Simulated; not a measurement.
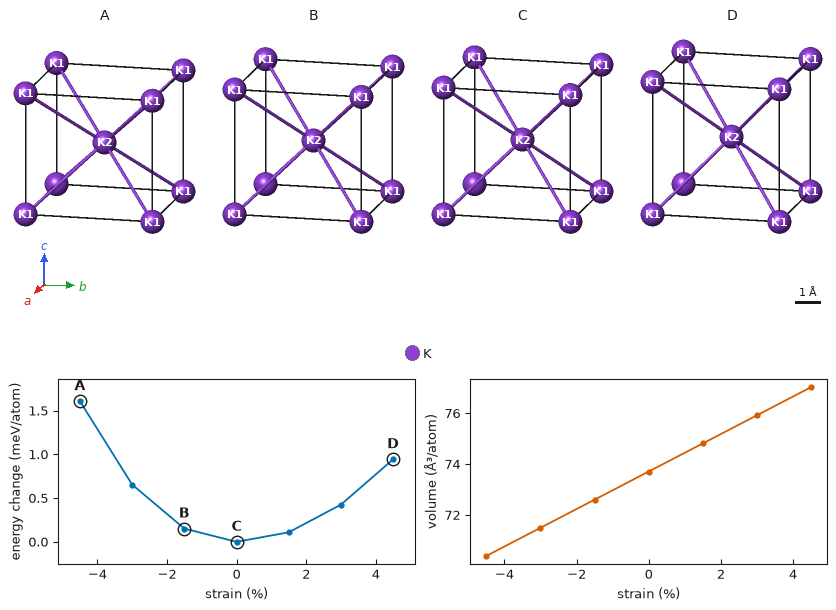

Members of a series of calculations on crystalline K (set up in Im-3m), marked on the first curve. A ball-and-stick model of the cell of the calculation, seen slightly off an axis.

The calculation used DFT PBE, scalar-relativistic, plane waves, PAW. Set-up: plane-wave cutoff 420 eV; k-point mesh 8 × 8 × 8; occupations gaussian; smearing width 0.1 eV; no spin polarisation.

Describe the series.

Strain along c alone, the other axes held, atoms relaxed. A (strain −4.5 %): energy change 1.6 meV/atom, volume 70.39 Å³ per atom. B (strain −1.5 %): energy change 0.2 meV/atom, volume 72.60 Å³ per atom. C (strain 0.0 %): energy change 0.0 meV/atom, volume 73.71 Å³ per atom. D (strain 4.5 %): energy change 0.9 meV/atom, volume 77.03 Å³ per atom. The rest compares A with D. The drawn cell changes as follows: a = b unchanged at 5.283 Å, c 5.045 → 5.520 Å (+9.4 %); the volume changes by +9.4 %. Some distances before and after: K–K 4.507 → 4.645 Å.

Timing: 7 of the runs behind this (PBE single point; inputs of 2 atoms) needed 5.9 to 13 s of wall time each (median 12 s), on one thread (processor not recorded). Launch command: `dft run input.yaml --threads 1 --pin off --max-ram 1331MiB --backend cpu --events-out ev --progress --plain --runs-dir out`. The program was a development build.
